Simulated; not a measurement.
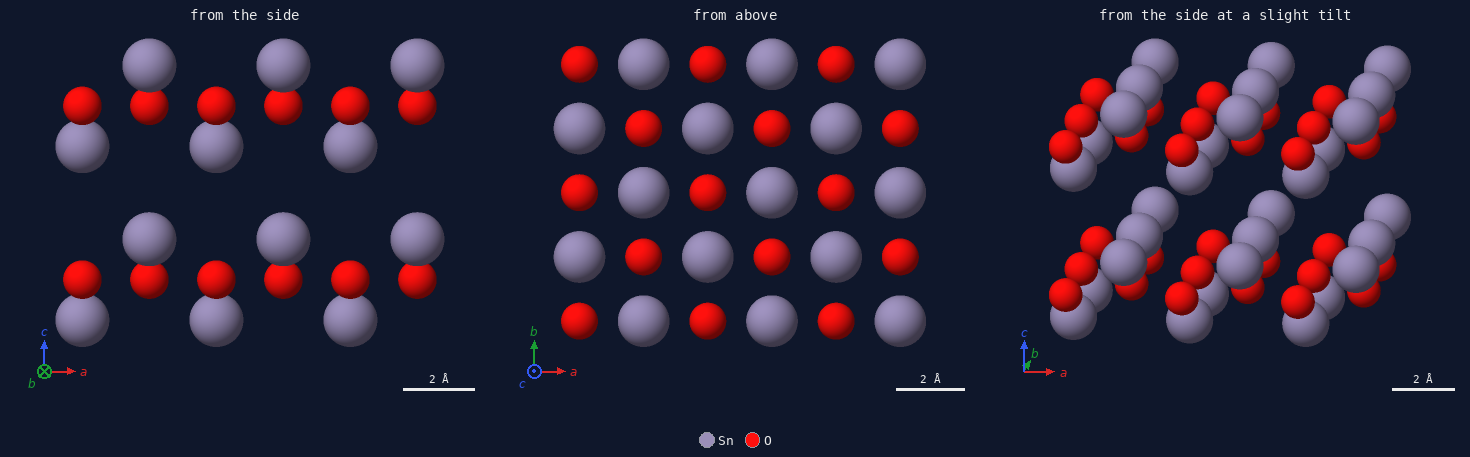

A spheres-only picture of a periodic slab, seen from the side, from above and from the side at a slight tilt. The surface normal points up in side views; the vacuum is left out. 3×2 cells are drawn in the plane, with atoms at the edges repeated.

The cell holds 4 Sn, 4 O.

### Which atoms form the outer planes?

The top face ends in Sn, the bottom face in Sn. The two faces are alike.

### What is its extent along the surface normal?

About 7 Å from the lowest to the highest atom.

### What is the stacking of atomic planes, top to bottom?

Six planes: Sn / O / Sn / Sn / O / Sn.

Starting structure: a structure listed in the Materials Project. The crystal was then opened or pressed together across a cut. The program was used for an electronic-structure calculation on it.

The r2SCAN single point behind this (8 atoms in its input) needed 12 s of wall time on 2 threads of AMD EPYC 9R45 (Zen 5), with a peak memory of 1.1 GiB. The host was shared with other jobs. The program was a development build.
